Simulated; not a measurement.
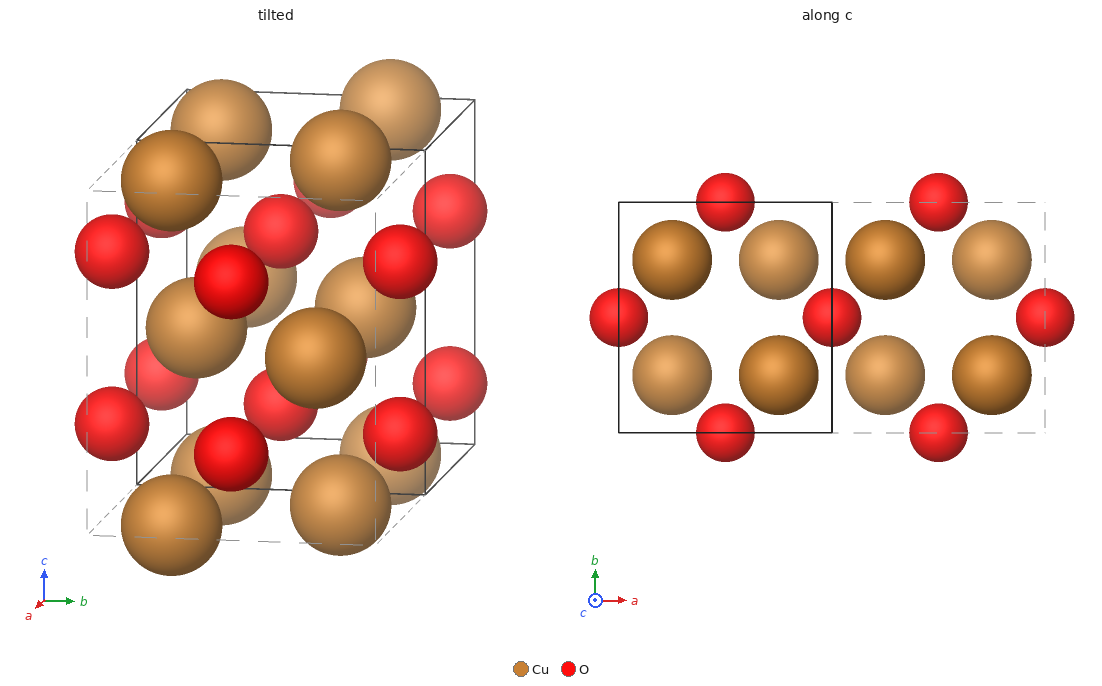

This spheres-only model is shown slightly off an axis and along the c axis. The picture spans 2×1×1 cells, one conventional unit cell being drawn with solid lines. Cell: a = 3.982 Å, b = 4.307 Å, c = 5.156 Å, α = 90.00°, β = 90.00°, γ = 90.00°.

Describe the arrangement of the atoms.

The compound is CuO. Space group: Cccm (No. 66). Lattice: base-centred orthorhombic. It has 8 atoms to the cell (4 Cu, 4 O). Cu is coordinated by four O in a distorted square planar arrangement at about 2.0 Å. The O atoms are each bonded to four Cu in a distorted tetrahedral arrangement at about 2.0 Å.

The structure was taken from a structure listed in the Materials Project. Earlier steps of the study, as a rule a relaxation of our own, may have changed the cell and positions, so they can lie some per cent off the listed ones. It was run through an electronic-structure code as a DFT input.

The r2SCAN+U single point behind this (4 atoms in its input) needed 6 min on one thread of Intel Xeon at 2.5 GHz (Skylake/Cascade Lake), with a peak memory of 1.1 GiB. The host was shared, so the time is rough. The program was a development build.
